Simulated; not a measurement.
**Geometry relaxation, with input and output: Ti5Al11 (part 1 of 2)**

The run: geometry relaxation of Ti5Al11 (P4mm, 16 atoms in the cell). Method and program: DFT PBEsol, scalar-relativistic, plane waves, PAW, no spin polarisation.

The structure derives from a Materials Project entry. Figures and captions count atoms from 1; the log counts them from 0 in places.

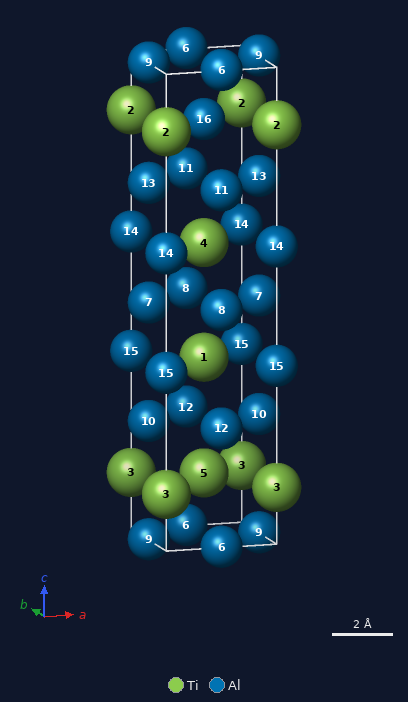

**Figure 1.** The structure as given in the input (spheres-only view of the cell of the calculation, seen slightly off an axis; atoms are numbered from 1 in the order of the input). An atom can appear more than once, as a periodic image.

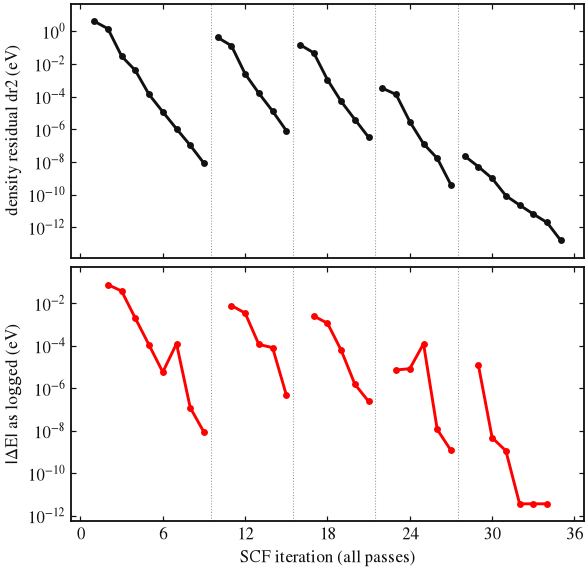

**Figure 2.** Convergence of the self-consistent field: density residual dr2 and size of the energy change against the SCF iteration. The dotted lines part the SCF passes of the relaxation: geometry steps, rejected trials and re-solves on a re-selected basis. The 5 passes take 6 to 9 iterations each, 35 in all.

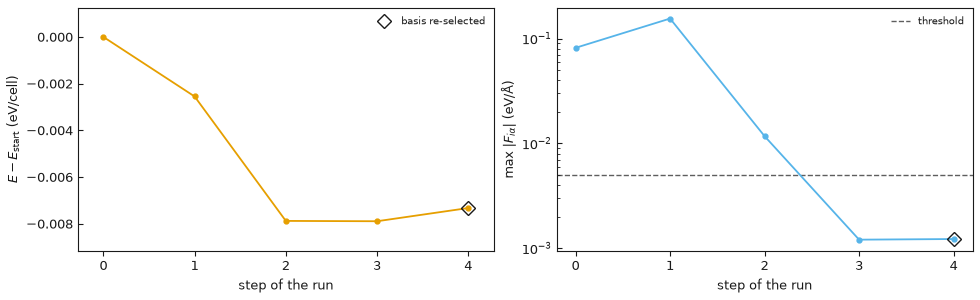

**Figure 3.** Progress of the relaxation, step by step (the first geometry is step 0 here and step 1 in the log). After 3 geometry steps the energy has fallen by 7.9 meV per cell of the calculation. Largest force component: 0.082 eV/Å at the start, 0.0012 eV/Å at the end. Pressure: −0.89 GPa at the start and −0.01 GPa at the end. The largest moves relative to the cell, 0.014 Å, are those of Al6 and Al9. By element the largest moves are Al 0.014 Å, Ti 0.010 Å. The volume changes by −0.7 %, with a = b 3.907 → 3.895 Å (−0.3 %), c 16.410 → 16.382 Å (−0.2 %). Among the contacts that change: Ti5–Al6 2.915 → 2.896 Å, Ti3–Al10 2.903 → 2.884 Å, Ti3–Ti5 2.773 → 2.764 Å, Ti3–Al6 2.741 → 2.733 Å. The space group stays P4mm (No. 99). A last SCF at the same geometry on a re-selected plane-wave basis shifts the energy by +0.6 meV per cell of the calculation. (Atoms are counted from 1 in the order of the input.)

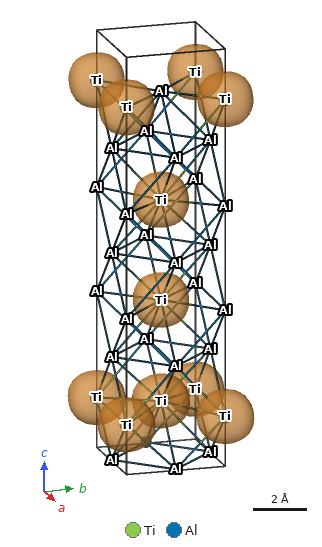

**Figure 4.** Isosurface of the valence electron density at 0.3 e/Å³ (orange), seen slightly off an axis. Sticks mark near contacts. The outline is the cell set on symmetry axes. At this value the density breaks into separate islands; it holds about 50 % of the electrons treated as valence (semicore included). It is pinched off along the Ti–Al (2.72 Å), Al–Al (2.75 Å), Ti–Ti (2.76 Å) and Ti–Al (2.79 Å) contacts. On the grid the lowest density along these lines, outside the cores, is 0.22 e/Å³ (Ti–Al, 2.72 Å), 0.23 e/Å³ (Al–Al, 2.75 Å), 0.25 e/Å³ (Ti–Ti, 2.76 Å) and 0.21 e/Å³ (Ti–Al, 2.79 Å). The plotted fields are those of the smooth pseudo-waves, so they aren't physical inside the PAW spheres.

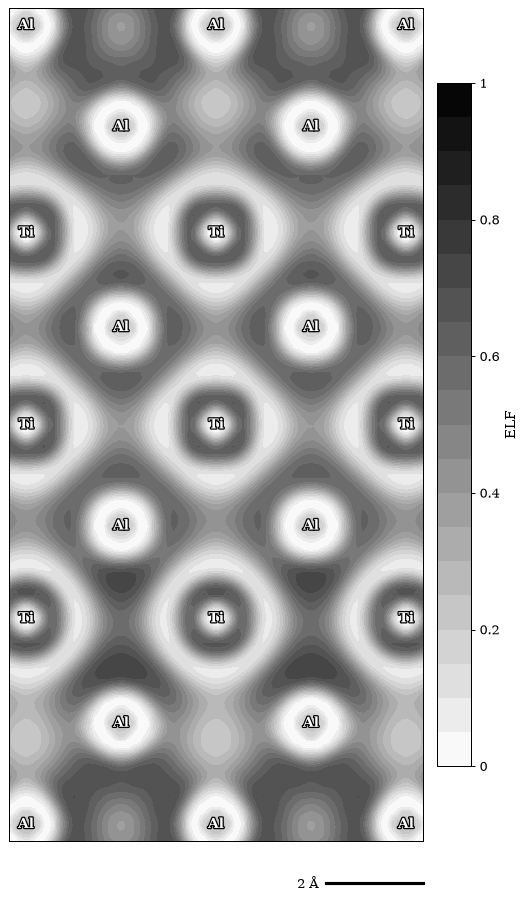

**Figure 5.** Electron localisation function on the (010) plane of the conventional cell. Ti–Al (2.72 Å): the ELF is about 0.30 at the midpoint; no shared electron pair. Al–Al (2.85 Å): the ELF peaks at about 0.65 between the atoms. Ti–Al (2.84 Å): the ELF is about 0.35 at the midpoint, as expected for metallic bonding. The strong features right at Ti lie inside the PAW spheres (semicore, d or f shells) and say nothing about bonding.

These pictures come from the run below.

**Input file**
```yaml
crystal:
  lattice:
    - [3.90683164, 0.0, 0.0]
    - [0.0, 3.90683164, 0.0]
    - [0.0, 0.0, 16.40950586]
  atoms:
    - { symbol: Ti, position: [0.5, 0.5, 0.37641989] }
    - { symbol: Ti, position: [0.0, 0.0, 0.87959604] }
    - { symbol: Ti, position: [0.0, 0.0, 0.11914919] }
    - { symbol: Ti, position: [0.5, 0.5, 0.61679206] }
    - { symbol: Ti, position: [0.5, 0.5, 0.13379091] }
    - { symbol: Al, position: [0.5, 0.0, 0.00193078] }
    - { symbol: Al, position: [0.0, 0.5, 0.49844789] }
    - { symbol: Al, position: [0.5, 0.0, 0.49844789] }
    - { symbol: Al, position: [0.0, 0.5, 0.00193078] }
    - { symbol: Al, position: [0.0, 0.5, 0.25000873] }
    - { symbol: Al, position: [0.5, 0.0, 0.74939139] }
    - { symbol: Al, position: [0.5, 0.0, 0.25000873] }
    - { symbol: Al, position: [0.0, 0.5, 0.74939139] }
    - { symbol: Al, position: [0.0, 0.0, 0.62450941] }
    - { symbol: Al, position: [0.0, 0.0, 0.37426049] }
    - { symbol: Al, position: [0.5, 0.5, 0.87592541] }
basis:
  ecutwfc: 420
kpoints:
  mp_grid: { grid: [10, 10, 4] }
hamiltonian:
  xc: pbesol
scf:
  occupations: { method: gaussian, width: 0.1 }
output:
  forces: true
  stress: true
  eigenvalues: true
  write_density: true
  write_potential: true
  elf: true
  volumetric_format: npy
relax:
  adjacent_minimum: "off"
  f_tol: 0.005
  max_steps: 80
  cell: { stress_tol: 0.05 }
```

Command:
```bash
dft run input.yaml --threads 4 --pin off --max-ram 10240MiB --backend cpu --events-out ev --progress --plain --runs-dir out
```

**Output**
```
Engine: dft, x86_64-unknown-linux-gnu
Pseudopotentials: kind: paw
Pseudopotential: Ti, paw, valence charge 12, recommended cutoff 420 eV (normal), Ti.paw
Pseudopotential: Al, paw, valence charge 3, recommended cutoff 420 eV (normal), Al.paw
Functional definition: PBEsol
  exchange = pbesol_x
  correlation = pbesol_c
Crystal: 16 atoms, lattice volume = 250.464 Å³
Basis set: ecut = 420 eV, 4911 PW (Γ), exchange–correlation on 54×54×240 points (8 copies of the dense FFT grid, shifted against one another)
Bands: 63, of which v1, the nominal top of the filled ones, is band 47 counted from 1 (46 counted from 0)
Symmetry: 8 space group operations
Space group: P4mm (ITA 99), of the structure as read, at distance tolerance 6.3e-5 Å
k-points: 63 of 400 (time reversal used)
Non-local potential: Ti, projectors of the file, l = 0: 3, l = 1: 2, l = 2: 3, l = 3: 1
Non-local potential: Al, projectors of the file, l = 0: 2, l = 1: 2, l = 2: 1
PAW form: soft (Blöchl's): semilocal exchange-correlation on the pseudo side does not see the compensation charge
PAW frozen core: Ti, regenerated for the run's functional, and the local potential with it (the file was generated under x = pbe(κ = 0.804, μ = 0.2195149727645171), c = pbe(β = 0.06672455060314922))
PAW frozen core: Al, regenerated for the run's functional, and the local potential with it (the file was generated under x = pbe(κ = 0.804, μ = 0.2195149727645171), c = pbe(β = 0.06672455060314922))
PAW one-centre angular grid: Ti, 590 points (default); XC on 64 Gauss nodes
PAW one-centre angular grid: Al, 110 points (default); XC on 64 Gauss nodes
Initial density: superposition of atomic densities (neutral atoms: chi_scale 0, normalization atom), corrected by the library's trained network
Initial wavefunctions: pseudopotential atomic-orbital guess
Functional: x = pbesol(κ = 0.804, μ = 0.12345679012345678), c = pbesol(β = 0.046)
SCF iter   1: F=—  HF=-18146.299445 eV  |F-HF|=—  |Δ(HF+E_count)|=         —  Δρ=1.13e-2  dr2=4.06e0  ethr=1.77e-3  ⟨swp⟩=7.6  Hψ=18899  notcnv=0
preconditioner: auto → Kerker (q_TF=auto, 2.313 Å⁻¹)  [metal: Δε(μ)=0.007 eV  Ē_g=4.989 eV  σ=0.100 eV  W_gap=0.04  n_scr=60 (ndim 8)  ℏωp=17.1 eV  f_vac=0.000  D(μ)=5.89/eV (n_scr^D=38)]
SCF iter   2: F=—  HF=-18146.223800 eV  |F-HF|=—  |Δ(HF+E_count)|=   7.56e-2  Δρ=5.52e-3  dr2=1.42e0  ethr=1.77e-3  ⟨swp⟩=1.5  Hψ=4656  notcnv=0  defer=8
SCF iter   3: F=—  HF=-18146.185975 eV  |F-HF|=—  |Δ(HF+E_count)|=   3.78e-2  Δρ=1.11e-3  dr2=2.96e-2  ethr=1.53e-3  ⟨swp⟩=1.1  Hψ=3491  notcnv=0  defer=18
SCF iter   4: F=—  HF=-18146.184005 eV  |F-HF|=—  |Δ(HF+E_count)|=   1.97e-3  Δρ=3.64e-4  dr2=3.95e-3  ethr=3.18e-5  ⟨swp⟩=1.9  Hψ=3954  notcnv=0  defer=184
SCF iter   5: F=—  HF=-18146.183896 eV  |F-HF|=—  |Δ(HF+E_count)|=   1.09e-4  Δρ=1.06e-4  dr2=1.34e-4  ethr=4.24e-6  ⟨swp⟩=1.2  Hψ=3530  notcnv=0  defer=189
SCF iter   6: F=—  HF=-18146.183890 eV  |F-HF|=—  |Δ(HF+E_count)|=   5.77e-6  Δρ=3.80e-5  dr2=1.16e-5  ethr=1.44e-7  ⟨swp⟩=2.0  Hψ=4301  notcnv=0  defer=189
SCF iter   7: F=—  HF=-18146.184016 eV  |F-HF|=—  |Δ(HF+E_count)|=   1.26e-4  Δρ=1.13e-5  dr2=1.06e-6  ethr=1.24e-8  ⟨swp⟩=2.2  Hψ=5325  notcnv=0  defer=482
SCF iter   8: F=—  HF=-18146.184016 eV  |F-HF|=—  |Δ(HF+E_count)|=   1.22e-7  Δρ=3.45e-6  dr2=1.04e-7  ethr=1.08e-10  ⟨swp⟩=15.3  Hψ=25937  notcnv=0
SCF iter   9: F=-18146.184016 eV  HF=-18146.184016 eV  |F-HF|=7.85e-9  |Δ(HF+E_count)|=   8.60e-9  Δρ=6.89e-7  dr2=8.25e-9  ethr=1.08e-10  ⟨swp⟩=7.0  Hψ=17740  notcnv=0
SCF 1 converged in 9 iterations: F = -18146.184016 eV  dr2 = 8.25e-9
  greatest PAW one-centre occupation: 0.999 electrons in one spin orbital (limit 2), on the Ti atom at site 4 (counted from 0), in its partial waves of l = 0
relax step   1: F+E_penalty+E_count = -18146.18401579 eV  Δ(F+E_penalty+E_count) = +0.000e0 eV  max|allowed force component| = 8.160e-2 eV/Å  Δτ_max = 0.0000 Å  P = -0.887 GPa  Ω = 250.464 Å³  (9 SCF iters, dr2 threshold 1.00e-7 eV, accepted)
Crystal: 16 atoms, lattice volume = 247.466 Å³
Basis set: ecut = 420 eV, 4879 PW (Γ), exchange–correlation on 54×54×240 points (8 copies of the dense FFT grid, shifted against one another)
Initial density: handed on by an earlier stage of this run
Initial wavefunctions: those handed on with the density
iter 1 solved again at ethr=4.36e-4 eV; its pass at ethr=3.10e-3 eV (dr2=4.05e-1 eV) is discarded
SCF iter   1: F=—  HF=-18146.197899 eV  |F-HF|=—  |Δ(HF+E_count)|=         —  Δρ=3.84e-3  dr2=4.12e-1  ethr=4.36e-4  ⟨swp⟩=1.0  Hψ=18124  notcnv=0
preconditioner: auto → Kerker (q_TF=auto, 2.318 Å⁻¹)  [metal: Δε(μ)=0.020 eV  Ē_g=5.032 eV  σ=0.100 eV  W_gap=0.11  n_scr=60 (ndim 8)  ℏωp=17.2 eV  f_vac=0.000  D(μ)=6.04/eV (n_scr^D=38)]
SCF iter   2: F=—  HF=-18146.190059 eV  |F-HF|=—  |Δ(HF+E_count)|=   7.84e-3  Δρ=1.83e-3  dr2=1.29e-1  ethr=4.36e-4  ⟨swp⟩=1.0  Hψ=3969  notcnv=0
SCF iter   3: F=—  HF=-18146.186600 eV  |F-HF|=—  |Δ(HF+E_count)|=   3.46e-3  Δρ=2.74e-4  dr2=2.44e-3  ethr=1.38e-4  ⟨swp⟩=1.0  Hψ=3969  notcnv=0
SCF iter   4: F=—  HF=-18146.186484 eV  |F-HF|=—  |Δ(HF+E_count)|=   1.16e-4  Δρ=6.98e-5  dr2=1.60e-4  ethr=2.62e-6  ⟨swp⟩=1.1  Hψ=3986  notcnv=0
SCF iter   5: F=—  HF=-18146.186566 eV  |F-HF|=—  |Δ(HF+E_count)|=   8.18e-5  Δρ=3.04e-5  dr2=1.29e-5  ethr=1.72e-7  ⟨swp⟩=2.0  Hψ=4471  notcnv=0
SCF iter   6: F=-18146.186564 eV  HF=-18146.186565 eV  |F-HF|=7.97e-7  |Δ(HF+E_count)|=   4.89e-7  Δρ=1.02e-5  dr2=8.23e-7  ethr=1.72e-9  ⟨swp⟩=12.6  Hψ=30094  notcnv=0
SCF 2 converged in 6 iterations: F = -18146.186564 eV  dr2 = 8.23e-7
  Residual-converged pass: ⟨swp⟩=1.0  Hψ=4223  notcnv=0  max |occ|·‖R‖ = 7.1e-9 eV (tolerance 1.0e-8 eV)  dr2=8.23e-7  dr2_onsite=6.04e-8  max |Δocc| = 2.4e-10
relax step   2: F+E_penalty+E_count = -18146.18656444 eV  Δ(F+E_penalty+E_count) = -2.549e-3 eV  max|allowed force component| = 1.552e-1 eV/Å  Δτ_max = 0.0289 Å  P = +0.559 GPa  Ω = 247.466 Å³  energy of the carried Pulay correction = +9.128e-4 eV  (6 SCF iters, dr2 threshold 1.60e-6 eV, accepted)
Crystal: 16 atoms, lattice volume = 248.577 Å³
Basis set: ecut = 420 eV, 4895 PW (Γ), exchange–correlation on 54×54×240 points (8 copies of the dense FFT grid, shifted against one another)
iter 1 solved again at ethr=1.61e-4 eV; its pass at ethr=3.10e-3 eV (dr2=1.49e-1 eV) is discarded
SCF iter   1: F=—  HF=-18146.195502 eV  |F-HF|=—  |Δ(HF+E_count)|=         —  Δρ=2.22e-3  dr2=1.49e-1  ethr=1.61e-4  ⟨swp⟩=1.0  Hψ=15167  notcnv=0
preconditioner: auto → Kerker (q_TF=auto, 2.316 Å⁻¹)  [metal: Δε(μ)=0.008 eV  Ē_g=5.027 eV  σ=0.100 eV  W_gap=0.05  n_scr=60 (ndim 8)  ℏωp=17.1 eV  f_vac=0.000  D(μ)=6.37/eV (n_scr^D=38)]
SCF iter   2: F=—  HF=-18146.192993 eV  |F-HF|=—  |Δ(HF+E_count)|=   2.51e-3  Δρ=1.07e-3  dr2=4.72e-2  ethr=1.60e-4  ⟨swp⟩=1.0  Hψ=3969  notcnv=0
SCF iter   3: F=—  HF=-18146.191831 eV  |F-HF|=—  |Δ(HF+E_count)|=   1.16e-3  Δρ=1.58e-4  dr2=1.07e-3  ethr=5.07e-5  ⟨swp⟩=1.0  Hψ=3969  notcnv=0
SCF iter   4: F=—  HF=-18146.191893 eV  |F-HF|=—  |Δ(HF+E_count)|=   6.16e-5  Δρ=4.78e-5  dr2=5.00e-5  ethr=1.15e-6  ⟨swp⟩=1.1  Hψ=3980  notcnv=0
SCF iter   5: F=—  HF=-18146.191891 eV  |F-HF|=—  |Δ(HF+E_count)|=   1.54e-6  Δρ=2.06e-5  dr2=3.94e-6  ethr=5.38e-8  ⟨swp⟩=2.0  Hψ=4747  notcnv=0
SCF iter   6: F=-18146.191891 eV  HF=-18146.191891 eV  |F-HF|=3.04e-7  |Δ(HF+E_count)|=   2.40e-7  Δρ=5.61e-6  dr2=3.21e-7  ethr=1.62e-9  ⟨swp⟩=11.8  Hψ=25750  notcnv=0
SCF 3 converged in 6 iterations: F = -18146.191891 eV  dr2 = 3.21e-7
  Residual-converged pass: ⟨swp⟩=1.0  Hψ=4223  notcnv=0  max |occ|·‖R‖ = 7.1e-9 eV (tolerance 1.0e-8 eV)  dr2=3.21e-7  dr2_onsite=1.25e-8  max |Δocc| = 1.4e-10
relax step   3: F+E_penalty+E_count = -18146.19189059 eV  Δ(F+E_penalty+E_count) = -5.326e-3 eV  max|allowed force component| = 1.173e-2 eV/Å  Δτ_max = 0.0160 Å  P = -0.002 GPa  Ω = 248.577 Å³  energy of the carried Pulay correction = +5.731e-4 eV  (6 SCF iters, dr2 threshold 1.51e-6 eV, accepted)
Crystal: 16 atoms, lattice volume = 248.587 Å³
iter 1 solved again at ethr=3.44e-7 eV; its pass at ethr=3.10e-3 eV (dr2=3.20e-4 eV) is discarded
SCF iter   1: F=—  HF=-18146.191796 eV  |F-HF|=—  |Δ(HF+E_count)|=         —  Δρ=9.73e-5  dr2=3.26e-4  ethr=3.44e-7  ⟨swp⟩=1.0  Hψ=14402  notcnv=0
preconditioner: auto → Kerker (q_TF=auto, 2.316 Å⁻¹)  [metal: Δε(μ)=0.016 eV  Ē_g=5.022 eV  σ=0.100 eV  W_gap=0.09  n_scr=60 (ndim 8)  ℏωp=17.1 eV  f_vac=0.000  D(μ)=6.21/eV (n_scr^D=38)]
SCF iter   2: F=—  HF=-18146.191788 eV  |F-HF|=—  |Δ(HF+E_count)|=   7.27e-6  Δρ=5.27e-5  dr2=1.34e-4  ethr=3.44e-7  ⟨swp⟩=1.0  Hψ=3969  notcnv=0
SCF iter   3: F=—  HF=-18146.191780 eV  |F-HF|=—  |Δ(HF+E_count)|=   8.36e-6  Δρ=7.86e-6  dr2=2.91e-6  ethr=1.44e-7  ⟨swp⟩=1.0  Hψ=3969  notcnv=0
SCF iter   4: F=—  HF=-18146.191905 eV  |F-HF|=—  |Δ(HF+E_count)|=   1.25e-4  Δρ=3.72e-6  dr2=1.29e-7  ethr=3.13e-9  ⟨swp⟩=2.0  Hψ=5224  notcnv=0
SCF iter   5: F=—  HF=-18146.191905 eV  |F-HF|=—  |Δ(HF+E_count)|=   1.15e-8  Δρ=9.22e-7  dr2=1.67e-8  ethr=1.39e-10  ⟨swp⟩=1.7  Hψ=4371  notcnv=0
SCF iter   6: F=-18146.191905 eV  HF=-18146.191905 eV  |F-HF|=3.64e-10  |Δ(HF+E_count)|=   1.18e-9  Δρ=3.00e-7  dr2=3.90e-10  ethr=9.25e-12  ⟨swp⟩=6.8  Hψ=17110  notcnv=0
SCF 4 converged in 6 iterations: F = -18146.191905 eV  dr2 = 3.90e-10
relax step   4: F+E_penalty+E_count = -18146.19190466 eV  Δ(F+E_penalty+E_count) = -1.407e-5 eV  max|allowed force component| = 1.209e-3 eV/Å  Δτ_max = 0.0014 Å  P = -0.005 GPa  Ω = 248.587 Å³  energy of the carried Pulay correction = +5.701e-4 eV  (6 SCF iters, dr2 threshold 8.60e-9 eV, accepted)
Initial wavefunctions: pseudopotential atomic-orbital guess (no wavefunctions were taken with the density)
iter 1 solved again at ethr=9.74e-7 eV; its pass at ethr=3.10e-3 eV (dr2=9.05e-4 eV) is discarded
```

Timing: the PBEsol cell relaxation behind this (16 atoms in its input) took 1.8 min (wall time) on 4 threads of virtual AMD Turin (Zen 5), with a peak memory of 1.1 GiB. The host was shared, so the time is rough. The program was a development build.
